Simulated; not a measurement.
# Run report: ZrSe$_{2}$, single-point calculation (part 1 of 2)

- system: ZrSe$_{2}$ (P-3m1, 3 atoms in the cell)
- method: DFT, PBE with spin-orbit coupling, plane waves, PAW

The structure derives from an entry of the Crystallography Open Database. The geometry comes from this level: r2scan-rvv10. Figures and captions count atoms from 1; the log counts them from 0 in places.

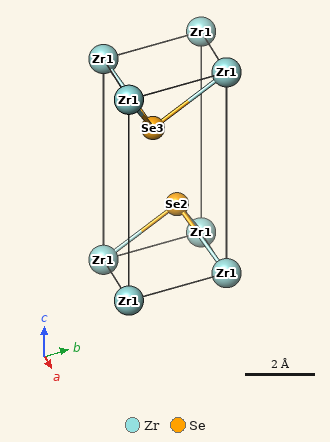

*The structure as given in the input (ball-and-stick view of the cell of the calculation, seen at an oblique angle; atoms are numbered from 1 in the order of the input).*

Near neighbours in the crystal (not all of them lie inside the picture): Zr has 6 Se at 2.69 Å; Se has 3 Zr at 2.69 Å.

Input:
```yaml
crystal:
  lattice:
    - [3.78938552, 0.0, 0.0]
    - [-1.89469276, 3.2817041251, 0.0]
    - [0.0, 0.0, 6.1806783018]
  atoms:
    - { symbol: Zr, position: [0.0, 0.0, 0.0] }
    - { symbol: Se, position: [0.3333333333, 0.6666666667, 0.2537453253] }
    - { symbol: Se, position: [0.6666666667, 0.3333333333, 0.7462546747] }
kpoints:
  mp_grid: { grid: [12, 12, 4] }
  band_path:
    path:
      - [0.0, 0.0, 0.0]
      - [0.5, 0.0, 0.0]
      - [0.3333333333, 0.3333333333, 0.0]
      - [0.0, 0.0, 0.5]
      - [0.5, 0.0, 0.5]
      - [0.3333333333, 0.3333333333, 0.5]
      - [-0.041667, 0.005208, 0.0]
      - [0.0, 0.5, 0.5]
    npoints: 1
hamiltonian:
  xc: pbe
scf:
  occupations: { method: fermi_dirac, width: 0.02 }
  n_extra_bands: 8
magnetization:
  noncollinear: true
  spin_orbit: true
output:
  forces: true
  stress: true
  eigenvalues: true
  write_density: true
  write_potential: true
  elf: true
  volumetric_format: npy
```

Launch command:
```bash
dft run input.yaml --threads 2 --pin off --max-ram 2211MiB --backend cpu --events-out ev --progress --plain --runs-dir out
```

Output:
```
scf.n_extra_bands = 8 over 44 filled bands (N_el = 44.0): the run solves 52 bands
Engine: dft, x86_64-unknown-linux-gnu
Pseudopotentials: kind: paw_fr
Pseudopotential: Zr, paw_fr, valence charge 12, recommended cutoff 420 eV (normal), Zr.paw#standard-fr
Pseudopotential: Se, paw_fr, valence charge 16, recommended cutoff 420 eV (normal), Se.paw#standard-fr
Functional definition: PBE
  parameter kappa = 0.804
  parameter beta = 0.06672455060314922
  exchange = pbe_x(kappa = kappa, mu = beta*pi^2/3)
  correlation = pbe_c(beta = beta)
non-collinear run that drives no moment, with spin-orbit: no starting moment large enough to seed its density (crystal.atoms[].spin), no starting occupations that ask for one, no magnetisation constraint and no magnetic field, so the semilocal B_xc is pinned to zero
Crystal: 3 atoms, lattice volume = 76.861 Å³
Basis set: ecut = 420 eV, 1521 PW (Γ), exchange–correlation on 54×54×90 points (8 copies of the dense FFT grid, shifted against one another)
Bands: 52, of which v1, the nominal top of the filled ones, is band 44 counted from 1 (43 counted from 0)
Symmetry: 12 space group operations + 12 with time reversal
Magnetic group: BNS 164.86 (UNI 1316), of the structure as read, at distance tolerance 4.3e-5 Å
k-points: 69 of 576
Projection manifold: j_resolved (fully-relativistic pseudo-atomic orbitals)
Non-local potential: Zr, projectors of the file, l = 0: 3, l = 1: 4, l = 2: 4, l = 3: 4
Non-local potential: Se, projectors of the file, l = 0: 2, l = 1: 4, l = 2: 6, l = 3: 2
PAW form: soft (Blöchl's): semilocal exchange-correlation on the pseudo side does not see the compensation charge
PAW one-centre angular grid: Zr, 590 points (default); XC on 64 Gauss nodes
PAW one-centre angular grid: Se, 590 points (default); XC on 96 Gauss nodes
Initial density: superposition of atomic densities (chi_scale 0.1, normalization cell, long waves kept (reshape's long-wave potential 0.07 eV rms))
Initial wavefunctions: pseudopotential atomic-orbital guess
Functional: x = pbe(κ = 0.804, μ = 0.2195149727645171), c = pbe(β = 0.06672455060314922)
SCF iter   1: F=—  HF=-15130.258099 eV  |F-HF|=—  |Δ(HF+E_count)|=         —  Δρ=8.43e-2  dr2=2.14e1  dr2_m=0.00e0 (ungated)  ethr=3.10e-3  |M|=0.00e0 ∫|m|=0.00e0 μB  |m|>n=0.0e0 m-floor=0.0e0 τ_xc=0.0e0  β_m=0.30  ⟨swp⟩=7.0  Hψ=7507  notcnv=0
preconditioner: auto → Kerker (q_TF=auto, 2.486 Å⁻¹)  [metal: Δε(μ)=0.007 eV  Ē_g=6.464 eV  σ=0.020 eV  W_gap=0.08  n_scr=22 (ndim 8)  ℏωp=16.9 eV  f_vac=0.024  D(μ)=2.31/eV (n_scr^D=22)]
spin=Noncollinear: Kerker preconditioning applied to the charge; magnetization (m_x, m_y, m_z) channels mix plain (no charge-response kernel on spin).
SCF iter   2: F=—  HF=-15128.312066 eV  |F-HF|=—  |Δ(HF+E_count)|=    1.95e0  Δρ=4.10e-2  dr2=5.91e0  dr2_m=0.00e0 (ungated)  ethr=3.10e-3  |M|=0.00e0 ∫|m|=0.00e0 μB  |m|>n=0.0e0 m-floor=0.0e0 τ_xc=0.0e0  β_m=0.41  ⟨swp⟩=2.7  Hψ=2732  notcnv=0  defer=134
preconditioner: auto → Resta (q_TF=auto, 2.486 Å⁻¹)  ε∞=6.9  [insulator: Δε(μ)=0.059 eV  Ē_g=6.981 eV  σ=0.020 eV  W_gap=0.58  n_scr=22 (ndim 8)  ℏωp=16.9 eV  f_vac=0.019  D(μ)=0.99/eV (n_scr^D=2)  ε∞_Penn≈6.9]
spin=Noncollinear: Resta preconditioning applied to the charge; magnetization (m_x, m_y, m_z) channels mix plain (no charge-response kernel on spin).
SCF iter   3: F=—  HF=-15127.454876 eV  |F-HF|=—  |Δ(HF+E_count)|=   8.57e-1  Δρ=1.85e-2  dr2=1.02e0  dr2_m=0.00e0 (ungated)  ethr=3.10e-3  |M|=0.00e0 ∫|m|=0.00e0 μB  |m|>n=0.0e0 m-floor=0.0e0 τ_xc=0.0e0  β_m=0.61  ⟨swp⟩=2.0  Hψ=2356  notcnv=0  defer=134
SCF iter   4: F=—  HF=-15127.235819 eV  |F-HF|=—  |Δ(HF+E_count)|=   2.19e-1  Δρ=7.27e-3  dr2=6.67e-2  dr2_m=0.00e0 (ungated)  ethr=2.32e-3  |M|=0.00e0 ∫|m|=0.00e0 μB  |m|>n=0.0e0 m-floor=0.0e0 τ_xc=0.0e0  β_m=0.77  ⟨swp⟩=2.0  Hψ=2590  notcnv=0  defer=140
SCF iter   5: F=—  HF=-15127.228814 eV  |F-HF|=—  |Δ(HF+E_count)|=   7.01e-3  Δρ=1.71e-3  dr2=3.73e-3  dr2_m=0.00e0 (ungated)  ethr=1.52e-4  |M|=0.00e0 ∫|m|=0.00e0 μB  |m|>n=0.0e0 m-floor=0.0e0 τ_xc=0.0e0  β_m=0.86  ⟨swp⟩=2.0  Hψ=2490  notcnv=0  defer=142
SCF iter   6: F=—  HF=-15127.231197 eV  |F-HF|=—  |Δ(HF+E_count)|=   2.38e-3  Δρ=6.86e-4  dr2=6.63e-4  dr2_m=0.00e0 (ungated)  ethr=8.49e-6  |M|=0.00e0 ∫|m|=0.00e0 μB  |m|>n=0.0e0 m-floor=0.0e0 τ_xc=0.0e0  β_m=0.89  ⟨swp⟩=2.4  Hψ=3366  notcnv=0  defer=142
SCF iter   7: F=—  HF=-15127.231497 eV  |F-HF|=—  |Δ(HF+E_count)|=   2.99e-4  Δρ=2.23e-4  dr2=6.02e-5  dr2_m=0.00e0 (ungated)  ethr=1.51e-6  |M|=0.00e0 ∫|m|=0.00e0 μB  |m|>n=0.0e0 m-floor=0.0e0 τ_xc=0.0e0  β_m=0.95  ⟨swp⟩=2.0  Hψ=3162  notcnv=0  defer=142
SCF iter   8: F=—  HF=-15127.231541 eV  |F-HF|=—  |Δ(HF+E_count)|=   4.41e-5  Δρ=8.81e-5  dr2=1.19e-5  dr2_m=0.00e0 (ungated)  ethr=1.37e-7  |M|=0.00e0 ∫|m|=0.00e0 μB  |m|>n=0.0e0 m-floor=0.0e0 τ_xc=0.0e0  β_m=0.97  ⟨swp⟩=3.0  Hψ=3076  notcnv=0  defer=142
SCF iter   9: F=—  HF=-15127.231548 eV  |F-HF|=—  |Δ(HF+E_count)|=   7.51e-6  Δρ=1.82e-5  dr2=5.37e-7  dr2_m=0.00e0 (ungated)  ethr=2.70e-8  |M|=0.00e0 ∫|m|=0.00e0 μB  |m|>n=0.0e0 m-floor=0.0e0 τ_xc=0.0e0  β_m=0.99  ⟨swp⟩=2.0  Hψ=2239  notcnv=0  defer=142
SCF iter  10: F=-15127.231549 eV  HF=-15127.231549 eV  |F-HF|=3.33e-8  |Δ(HF+E_count)|=   3.70e-7  Δρ=6.59e-6  dr2=7.43e-8  dr2_m=0.00e0 (ungated)  ethr=2.27e-10  |M|=0.00e0 ∫|m|=0.00e0 μB  |m|>n=0.0e0 m-floor=0.0e0 τ_xc=0.0e0  ⟨swp⟩=14.8  Hψ=13911  notcnv=0
SCF 1 converged in 10 iterations: F = -15127.231549 eV  dr2 = 7.43e-8
  greatest PAW one-centre occupation: 0.999 electrons in one spin orbital (limit 2), on the Se atom at site 2 (counted from 0), in its partial waves of l = 2
```

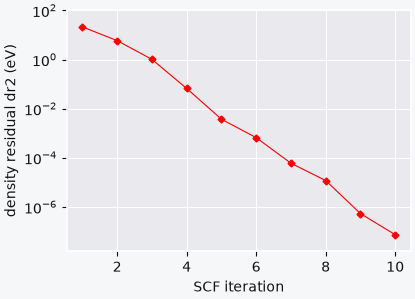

*Convergence of the self-consistent field: density residual dr2 against the SCF iteration.*

The residual falls at every step.

```
NSCF: frozen V_eff on 8 k-points
SCF converged after 10 iterations
Magnetization: |M| = 0.0000 μB,  M = (+0.0000, +0.0000, +0.0000) μB
Absolute magnetization: 0.0000 μB (∫|m|)
  site 0: m = (+0.0000, +0.0000, +0.0000) μB, |m| = 0.0000 μB  (R = 1.11 Å)
  site 1: m = (+0.0000, +0.0000, +0.0000) μB, |m| = 0.0000 μB  (R = 1.11 Å)
  site 2: m = (+0.0000, +0.0000, +0.0000) μB, |m| = 0.0000 μB  (R = 1.11 Å)
Free energy (F): -15127.231549 eV
Harris-Foulkes:  -15127.231549 eV  (|F-HF|=3.33e-8)
Internal energy: -15127.231527 eV  (E = F + TS)
E sigma→0 (E₀):  -15127.231538 eV
Entropy (-TS):   -0.000021 eV (-0.007 meV/atom)
Fermi energy:    9.039405 eV
--- Per-component energies (eV) ---
  E_band       = -893.547023
  E_kinetic    = 570.283500
  E_local      = -5839.646786  (includes V_loc(G=0)·N_el)
  E_nonlocal   = -1113.498995
  E_hartree    = 2759.435243
  E_xc         = -371.188997
  E_vxc        = -388.667301  (∫ρ·V_xc dr)
  E_paw        = -6776.959187  (= ΣΔE_a)
  E_vpaw       = 359.114257  (= ΣTr[D̂ρ^β])
  E_aug_tail   = -0.001168  (compensation charges beyond the density's cutoff)
  E_ewald      = -4355.655137
  E_smearing   = -0.000021  (= −TS)
  E_closure    = 0.000000  (closes the sum)
  Σ components = -15127.231549   (vs F -15127.231549, Δ=0.00e0)
--- Forces (eV/Å), atoms counted from 1 ---
  atom   1  Zr    -0.00000000     0.00000000     0.00000000
  atom   2  Se     0.00000000    -0.00000000     0.11574491
  atom   3  Se     0.00000000     0.00000000    -0.11574491
  max |Σ_I F_I| component: 2.10e-30 eV/Å
--- Stress (GPa, compression-positive) ---
        0.993191      -0.000000       0.000000
        0.000000       0.993191       0.000000
        0.000000       0.000000       2.228458
  P = ⅓ Tr σ = 1.4049 GPa (14.049 kbar)
--- Band table (eV; the first three rows and the last of 69) ---
  k-point 0: bands = ["-40.6503", "-40.6503", "-38.6186", "-38.6186", "-38.6182", "-38.6182", "-38.6166", "-38.6166", "-38.6166", "-38.6166", "-37.7259", "-37.7259", "-37.7258", "-37.7258", "-37.7257", "-37.7257", "-37.7256", "-37.7256", "-37.7212", "-37.7212", "-37.7211", "-37.7211", "-19.8397", "-19.8397", "-18.1122", "-18.1122", "-18.0339", "-18.0339", "-4.4070", "-4.4070", "-3.1542", "-3.1542", "4.0870", "4.0870", "6.0800", "6.0800", "6.2134", "6.2134", "8.4661", "8.4661", "8.9337", "8.9337", "8.9620", "8.9620", "9.8692", "9.8692", "9.8796", "9.8796", "10.3372", "10.3372", "12.9933", "12.9933"]
  k-point 1: bands = ["-40.6503", "-40.6503", "-38.6185", "-38.6185", "-38.6183", "-38.6183", "-38.6166", "-38.6166", "-38.6166", "-38.6166", "-37.7259", "-37.7259", "-37.7259", "-37.7259", "-37.7257", "-37.7257", "-37.7256", "-37.7256", "-37.7212", "-37.7212", "-37.7211", "-37.7211", "-19.8398", "-19.8398", "-18.1123", "-18.1123", "-18.0339", "-18.0339", "-4.2909", "-4.2909", "-3.3298", "-3.3298", "4.5241", "4.5241", "6.1069", "6.1069", "6.2384", "6.2384", "7.7276", "7.7276", "8.5646", "8.5646", "8.8389", "8.8389", "9.8586", "9.8586", "9.8651", "9.8651", "10.6310", "10.6310", "13.1886", "13.1886"]
  k-point 2: bands = ["-40.6503", "-40.6503", "-38.6184", "-38.6184", "-38.6184", "-38.6184", "-38.6167", "-38.6167", "-38.6166", "-38.6166", "-37.7259", "-37.7259", "-37.7258", "-37.7258", "-37.7257", "-37.7257", "-37.7256", "-37.7256", "-37.7213", "-37.7213", "-37.7211", "-37.7211", "-19.8398", "-19.8398", "-18.1125", "-18.1125", "-18.0339", "-18.0339", "-4.1139", "-4.1139", "-3.5639", "-3.5639", "5.2437", "5.2437", "6.1385", "6.1385", "6.2644", "6.2644", "6.6624", "6.6624", "8.4493", "8.4493", "8.7476", "8.7476", "9.8446", "9.8446", "9.8499", "9.8499", "10.7351", "10.7351", "13.3961", "13.3961"]
```

Cost: the run behind this (3 atoms in its input) took 18 s of wall time on 2 threads (processor not recorded). The program was a development build.
